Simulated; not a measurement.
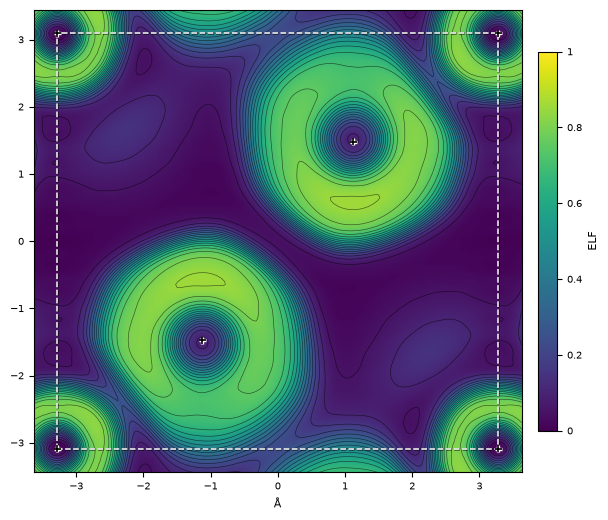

The ELF on a plane through atoms (crosses mark nuclei in the plane).

Method: DFT, r2SCAN, plane waves, PAW.

Candidates:
A. ZnO, a = 3.23 Å, b = 3.23 Å, c = 10.47 Å, α = 90.00°, β = 90.00°, γ = 120.00°. Space group P6₃mc; started from the 4H polytype prototype, which need not be the ambient phase.
B. ZrSe$_{2}$, a = 6.56 Å, b = 3.57 Å, c = 6.18 Å, α = 90.00°, β = 90.00°, γ = 90.00°. Space group C2/m; started from the measured structure prototype, which need not be the ambient phase; changed on purpose from its base cell (uniaxial x strain -5.8%); computed pressure about 4 GPa in this cell.
C. BaTiO$_{3}$, a = 3.99 Å, b = 3.99 Å, c = 3.99 Å, α = 90.00°, β = 90.00°, γ = 90.00°. Space group Pm-3m; started from the measured structure prototype, which need not be the ambient phase; computed without spin polarisation.

Which system is this?

Candidate B: ZrSe$_{2}$ on the (010) plane of the conventional cell, which holds Zr and Se.

Wall times: r2SCAN single point (2 runs, 3 to 5 atoms), 1.6 to 7 s each; r2SCAN relaxation (8 atoms), 46 s. They ran on 4 threads of Intel Xeon Platinum 8488C (Sapphire Rapids). Each time covers all that its run computed. The hosts were shared, so the times are rough. The program was a development build.
